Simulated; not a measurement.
**Band-structure calculation, with input and output: TiO2**

- system: TiO2 (6 atoms in the cell)
- method: DFT PBE, scalar-relativistic, plane waves, PAW, no spin polarisation

The structure derives from a Materials Project entry. Figures and captions count atoms from 1; the log counts them from 0 in places.

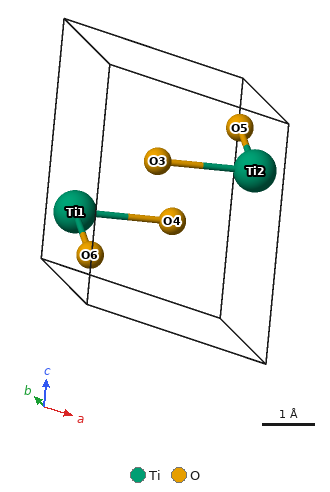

Fig. 1: The structure as given in the input (ball-and-stick view of the cell of the calculation, seen slightly off an axis; atoms are numbered from 1 in the order of the input). Near neighbours in the crystal (not all of them lie inside the picture): Ti has 6 O at 1.95 to 2.00 Å; O has 3 Ti at 1.95 to 2.00 Å.

### Key numbers

| quantity | value |
| --- | --- |
| outcome | converged |
| space group (tolerance 0.01 Å) | I4₁/amd (141) |
| electrons treated | 48 |
| free energy | −7277.5000 eV |
| Fermi energy | 8.020 eV |
| gap on the k-point mesh | 2.16 eV |
| gap on the band path | 2.12 eV |
| pressure | 0.01 GPa |
| largest force (length of the vector) | under 0.001 eV/Å |
| hardware | 1 thread of Intel Xeon @ 2.50GHz (Skylake/Cascade Lake), 64 GiB of memory available, shared host |
| wall time | 2.6 min |
| peak memory | 0.79 GiB |

### Input file
```yaml
crystal:
  lattice:
    - [2.6862131181, -2.6862804199, -0.0195708574]
    - [2.6862131181, 2.6862804199, -0.0195708574]
    - [-2.6489319121, 0.0, 4.8689975963]
  atoms:
    - { symbol: Ti, position: [0.1251059414, 0.8748940586, 0.25] }
    - { symbol: Ti, position: [0.8748940586, 0.1251059414, 0.75] }
    - { symbol: O, position: [0.3314172322, 0.0816314284, 0.6629499151] }
    - { symbol: O, position: [0.6685827678, 0.9183685716, 0.3370500849] }
    - { symbol: O, position: [0.9183685716, 0.6685827678, 0.8370500849] }
    - { symbol: O, position: [0.0816314284, 0.3314172322, 0.1629499151] }
basis:
  ecutwfc: 420
kpoints:
  mp_grid: { grid: [8, 8, 6] }
  band_path:
    path:
      - [[0.0, 0.0, 0.0], [0.0, 0.0, 0.5], [-0.42329207, 0.42329207, 0.5]]
      - [[-0.57670793, -0.42329207, 0.5], [-0.5, -0.5, 0.5], [0.0, 0.0, 0.0], [-0.5, 0.5, 0.0]]
      - [[-0.5, 0.0, 0.5], [0.0, 0.0, 0.0], [-0.5, 0.0, 0.0]]
    npoints: 14
hamiltonian:
  xc: pbe
scf:
  occupations: { method: gaussian, width: 0.02 }
  n_extra_bands: 15
output:
  forces: true
  stress: true
  eigenvalues: true
  populations: true
  dos: { projected: true, de: 0.02, nscf_kmesh: { grid: [12, 12, 9] } }
  bader: true
  write_density: true
  write_potential: true
  elf: true
  volumetric_format: npy
```

Run as:
```bash
dft run input.yaml --threads 1 --pin off --max-ram 2560MiB --backend cpu --events-out ev --progress --plain --runs-dir out
```

### Output
```
scf.n_extra_bands = 15 over 24 filled bands (N_el = 48.0): the run solves 39 bands
Engine: dft, x86_64-unknown-linux-gnu
Pseudopotentials: kind: paw
Pseudopotential: Ti, paw, valence charge 12, recommended cutoff 420 eV (normal), Ti.paw
Pseudopotential: O, paw, valence charge 6, recommended cutoff 420 eV (normal), O.paw
Functional definition: PBE
  parameter kappa = 0.804
  parameter beta = 0.06672455060314922
  exchange = pbe_x(kappa = kappa, mu = beta*pi^2/3)
  correlation = pbe_c(beta = beta)
Crystal: 6 atoms, lattice volume = 69.990 Å³
Basis set: ecut = 420 eV, 1365 PW (Γ), exchange–correlation on 54×54×80 points (8 copies of the dense FFT grid, shifted against one another)
Bands: 39, of which v1, the nominal top of the filled ones, is band 24 counted from 1 (23 counted from 0)
Symmetry: 4 space group operations
Space group: C2/c (ITA 15), of the structure as read, at distance tolerance 4.1e-5 Å
k-points: 114 of 384
Non-local potential: Ti, projectors of the file, l = 0: 3, l = 1: 2, l = 2: 3, l = 3: 1
Non-local potential: O, projectors of the file, l = 0: 2, l = 1: 2, l = 2: 1
PAW form: soft (Blöchl's): semilocal exchange-correlation on the pseudo side does not see the compensation charge
PAW one-centre angular grid: Ti, 590 points (default); XC on 64 Gauss nodes
PAW one-centre angular grid: O, 110 points (default); XC on 64 Gauss nodes
Initial density: superposition of atomic densities (neutral atoms: chi_scale 0, normalization atom), corrected by the library's trained network
Initial wavefunctions: pseudopotential atomic-orbital guess
Functional: x = pbe(κ = 0.804, μ = 0.2195149727645171), c = pbe(β = 0.06672455060314922)
SCF iter   1: F=—  HF=-7277.497896 eV  |F-HF|=—  |Δ(HF+E_count)|=         —  Δρ=3.23e-3  dr2=2.12e-3  ethr=1.77e-3  ⟨swp⟩=6.0  Hψ=18004  notcnv=0  defer=270
preconditioner: auto → Resta (q_TF=auto, 2.562 Å⁻¹)  ε∞=4.6  [insulator: Δε(μ)=2.163 eV  Ē_g=13.288 eV  σ=0.020 eV  W_gap=1.00  n_scr=22 (ndim 8)  ℏωp=25.1 eV  f_vac=0.107  D(μ)=0.00/eV (n_scr^D=0)  ε∞_Penn≈4.6]
SCF iter   2: F=—  HF=-7277.499239 eV  |F-HF|=—  |Δ(HF+E_count)|=   1.34e-3  Δρ=1.72e-3  dr2=6.41e-4  ethr=4.42e-6  ⟨swp⟩=3.0  Hψ=7505  notcnv=0  defer=988
SCF iter   3: F=—  HF=-7277.499881 eV  |F-HF|=—  |Δ(HF+E_count)|=   6.42e-4  Δρ=8.91e-4  dr2=3.91e-4  ethr=1.33e-6  ⟨swp⟩=2.0  Hψ=5278  notcnv=0  defer=988
SCF iter   4: F=—  HF=-7277.499959 eV  |F-HF|=—  |Δ(HF+E_count)|=   7.78e-5  Δρ=1.40e-4  dr2=9.52e-6  ethr=8.16e-7  ⟨swp⟩=2.1  Hψ=4673  notcnv=0  defer=988
SCF iter   5: F=—  HF=-7277.499999 eV  |F-HF|=—  |Δ(HF+E_count)|=   4.04e-5  Δρ=4.42e-5  dr2=9.21e-7  ethr=1.98e-8  ⟨swp⟩=2.0  Hψ=5457  notcnv=0  defer=988
SCF iter   6: F=-7277.500000 eV  HF=-7277.500000 eV  |F-HF|=1.56e-7  |Δ(HF+E_count)|=   7.19e-7  Δρ=1.27e-5  dr2=7.36e-8  ethr=2.08e-10  ⟨swp⟩=12.4  Hψ=29704  notcnv=0
SCF 1 converged in 6 iterations: F = -7277.500000 eV  dr2 = 7.36e-8
  greatest PAW one-centre occupation: 0.999 electrons in one spin orbital (limit 2), on the Ti atom at site 1 (counted from 0), in its partial waves of l = 0
```

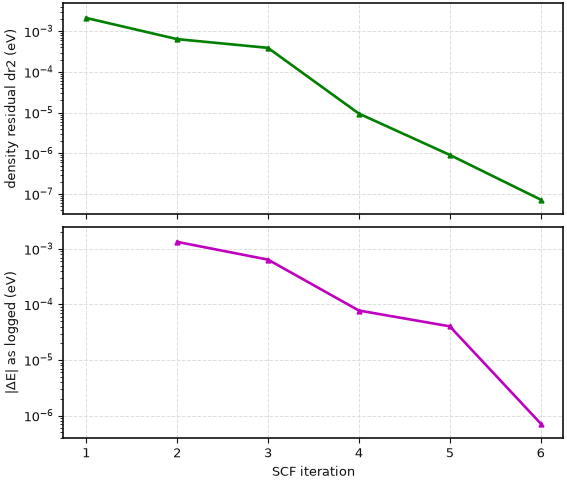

Fig. 2: Convergence of the self-consistent field: density residual dr2 and size of the energy change against the SCF iteration. The residual falls at every step.

```
NSCF: frozen V_eff on 101 k-points
NSCF: frozen V_eff on 355 k-points
SCF converged after 6 iterations
Free energy (F): -7277.500000 eV
Harris-Foulkes:  -7277.500000 eV  (|F-HF|=1.56e-7)
Internal energy: -7277.500000 eV  (E = F + TS)
E sigma→0 (E₀):  -7277.500000 eV
Fermi energy:    8.020378 eV
--- Per-component energies (eV) ---
  E_band       = -471.283078
  E_kinetic    = 1244.860488
  E_local      = -3616.065174  (includes V_loc(G=0)·N_el)
  E_nonlocal   = 196.373917
  E_hartree    = 1401.042479
  E_xc         = -492.100228
  E_vxc        = -623.121184  (∫ρ·V_xc dr)
  E_paw        = -2721.733591  (= ΣΔE_a)
  E_vpaw       = -475.433564  (= ΣTr[D̂ρ^β])
  E_aug_tail   = 0.010154  (compensation charges beyond the density's cutoff)
  E_ewald      = -3289.888046
  E_smearing   = -0.000000  (= −TS)
  E_closure    = 0.000000  (closes the sum)
  Σ components = -7277.500000   (vs F -7277.500000, Δ=0.00e0)
--- Forces (eV/Å), atoms counted from 1 ---
  atom   1  Ti     0.00000000     0.00025003     0.00000000
  atom   2  Ti    -0.00000000    -0.00025003     0.00000000
  atom   3  O     -0.00009143    -0.00038801    -0.00023992
  atom   4  O      0.00009143     0.00038801     0.00023992
  atom   5  O      0.00009143    -0.00038801     0.00023992
  atom   6  O     -0.00009143     0.00038801    -0.00023992
  max |Σ_I F_I| component: 5.42e-20 eV/Å
--- Stress (GPa, compression-positive) ---
        0.002334       0.000000      -0.013977
        0.000000       0.002626      -0.000000
       -0.013979      -0.000000       0.016795
  P = ⅓ Tr σ = 0.0073 GPa (0.073 kbar)
--- Band table (eV; the first three rows and the last of 114) ---
  k-point 0: bands = ["-49.4289", "-49.3771", "-25.8692", "-25.6528", "-25.6528", "-25.5909", "-25.5908", "-25.5141", "-10.5818", "-9.5620", "-9.4890", "-9.1080", "3.0918", "3.1960", "3.1960", "3.5984", "4.9841", "4.9841", "5.0116", "6.1811", "6.1812", "6.1901", "6.5542", "6.5542", "9.0995", "9.7672", "10.9564", "10.9564", "10.9619", "10.9619", "11.9372", "12.0571", "12.1938", "13.2059", "14.3481", "18.8221", "20.3995", "23.0900", "23.0900"]
  k-point 1: bands = ["-49.4254", "-49.3806", "-25.8461", "-25.6590", "-25.6590", "-25.5846", "-25.5846", "-25.5386", "-10.5082", "-9.5946", "-9.5037", "-9.1454", "3.1698", "3.2148", "3.2148", "3.4816", "4.9888", "4.9888", "5.2204", "6.0278", "6.0278", "6.0335", "6.6798", "6.6799", "9.1417", "9.7197", "10.8105", "10.8105", "11.1094", "11.1094", "11.7789", "12.1228", "12.1947", "13.3360", "14.4621", "18.2594", "21.1857", "23.2002", "23.2002"]
  k-point 2: bands = ["-49.4160", "-49.3901", "-25.7825", "-25.6690", "-25.6690", "-25.6051", "-25.5745", "-25.5745", "-10.3078", "-9.7730", "-9.4525", "-9.2408", "3.2534", "3.2534", "3.3054", "3.3562", "4.9991", "4.9991", "5.5214", "5.7667", "5.8241", "5.8241", "6.8220", "6.8220", "9.2586", "9.5920", "10.7144", "10.7144", "11.2101", "11.2101", "11.6758", "11.9768", "12.3875", "13.1186", "15.2259", "17.3705", "22.4819", "22.8749", "23.4465"]
  k-point 113: bands = ["-49.3992", "-49.3992", "-25.8308", "-25.8308", "-25.6985", "-25.6985", "-25.5491", "-25.5491", "-9.2618", "-9.2618", "-8.9552", "-8.9552", "2.6595", "2.6595", "2.8710", "2.8710", "3.3154", "3.3154", "4.4056", "4.4056", "4.9966", "4.9966", "6.9206", "6.9206", "10.2047", "10.2047", "10.6735", "10.6735", "11.7613", "11.7613", "13.3022", "13.3022", "14.1913", "14.1913", "18.8829", "18.8829", "19.4467", "19.4467", "22.9048"]
--- Löwdin populations: 6 sites ---
  site symbol       q [e]
     0     Ti     10.6288
     1     Ti     10.6288
     2      O      6.6455
     3      O      6.6455
     4      O      6.6455
     5      O      6.6455
  spilling = 0.003346 (of n_electrons = 48.000000)
--- Bader charges: 6 sites ---
  site symbol  charge [e]  shift [e]
     0     Ti      2.2766     0.0038
     1     Ti      2.2767     0.0038
     2      O     -1.1383     0.0019
     3      O     -1.1383     0.0019
     4      O     -1.1383     0.0019
     5      O     -1.1383     0.0019
  estimated error of the sums over rays = 4.8e-4 e
```

### File bader_charges.tsv
```
# site	symbol	x_ang	y_ang	z_ang	partial_charge_e	electrons	volume_ang3	relative_density_drop	shared_charge_e	partial_wave_shift_e
# quadrature_error_electrons = 4.8e-4
0	Ti	2.0240	2.0141	1.1977	2.27664	19.72336	7.20	-	2.27664	0.00379
1	Ti	0.6995	-2.0141	3.6322	2.27666	19.72334	7.20	-	2.27666	0.00379
2	O	-0.6466	-0.6710	3.2198	-1.13833	9.13833	13.90	-	-1.13833	0.00190
3	O	3.3701	0.6710	1.6100	-1.13832	9.13832	13.90	-	-1.13832	0.00190
4	O	2.0456	-0.6710	4.0445	-1.13832	9.13832	13.90	-	-1.13832	0.00190
5	O	0.6779	0.6710	0.7853	-1.13833	9.13833	13.90	-	-1.13833	0.00190
```

### File populations.tsv
```
# site	symbol	l	j	q
# orbitals = lowdin
# n_electrons = 48.000000
# spilling = 0.003346
0	Ti	0_3S	-	1.931928
0	Ti	0_4S	-	0.430921
0	Ti	1_3P	-	5.986432
0	Ti	2_3D	-	2.279480
1	Ti	0_3S	-	1.931928
1	Ti	0_4S	-	0.430921
1	Ti	1_3P	-	5.986432
1	Ti	2_3D	-	2.279480
2	O	0_2S	-	1.756790
2	O	1_2P	-	4.888672
3	O	0_2S	-	1.756790
3	O	1_2P	-	4.888672
4	O	0_2S	-	1.756790
4	O	1_2P	-	4.888672
5	O	0_2S	-	1.756790
5	O	1_2P	-	4.888672
```

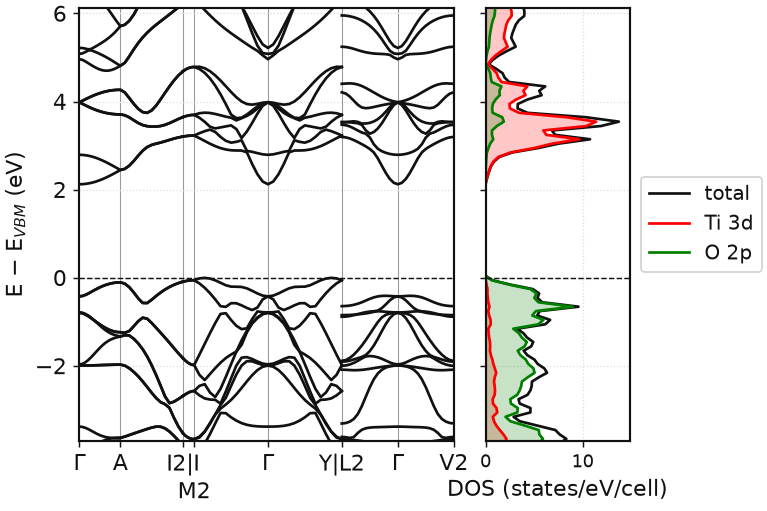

Fig. 3: Band structure along Γ–A–I2|I–M2–Γ–Y|L2–Γ–V2 and density of states (projected on Löwdin-orthogonalised atomic shells), with energies from the valence-band top. There is a gap of 2.12 eV on this path, indirect, from between M2 and Γ to Γ.

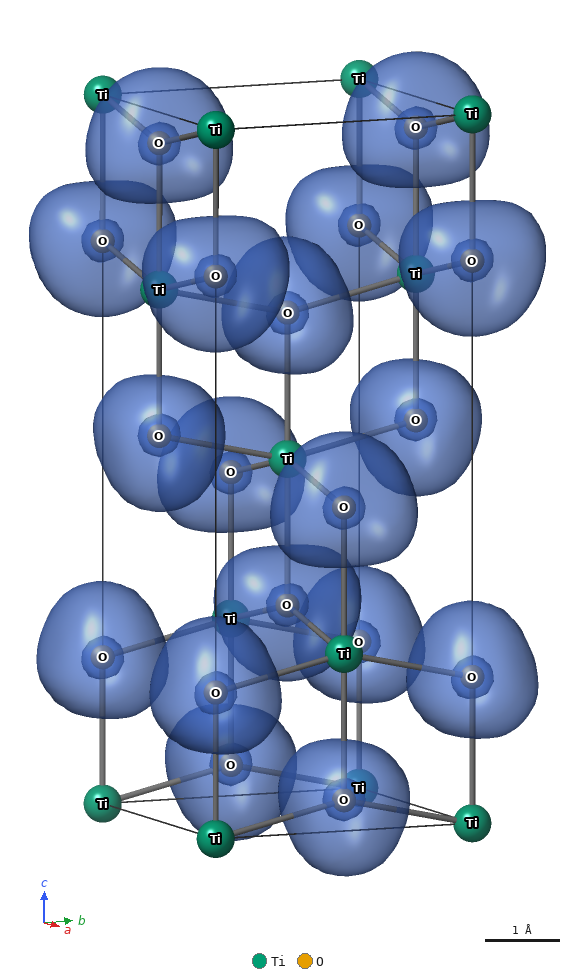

Fig. 4: Isosurface of the ELF at 0.6 (blue), seen slightly off an axis. Only the valence region is drawn (cores and ρ < 0.01 e/Å³ removed). Sticks mark near contacts. The outline is the cell set on symmetry axes. Profiles from the grid: Ti–O (1.95 Å): the ELF is about 0.20 at the midpoint. Ti–O (2.00 Å): the ELF is about 0.20 at the midpoint. The plotted fields are those of the smooth pseudo-waves, so they aren't physical inside the PAW spheres.

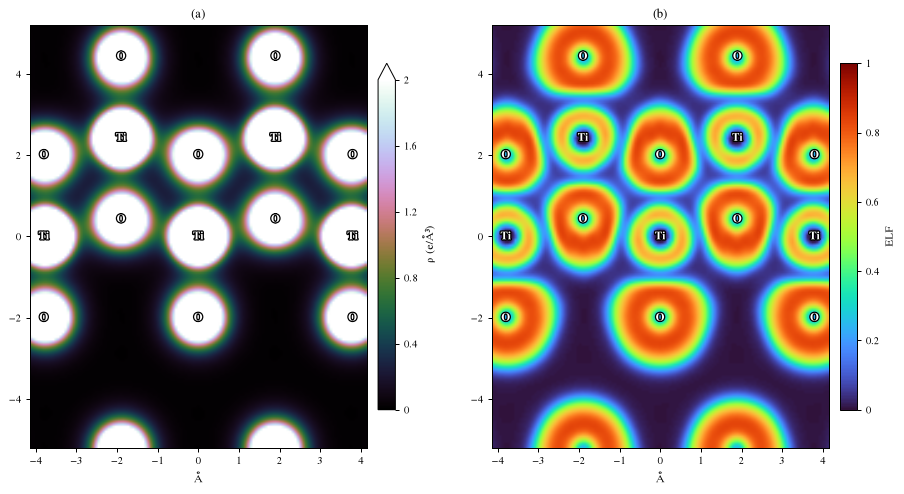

Fig. 5: (a) valence electron density; (b) electron localisation function on the (010) plane of the conventional cell. Ti–O (1.95 Å): ρ at the midpoint is about 0.72 e/Å³; the ELF is about 0.20 at the midpoint. Ti–O (2.00 Å): ρ is about 0.64 e/Å³ halfway; the ELF is about 0.20 at the midpoint. Away from the nuclei the density in this plane falls to 0.01 e/Å³ at its lowest. The strong features right at Ti lie inside the PAW spheres (semicore, d or f shells) and say nothing about bonding.
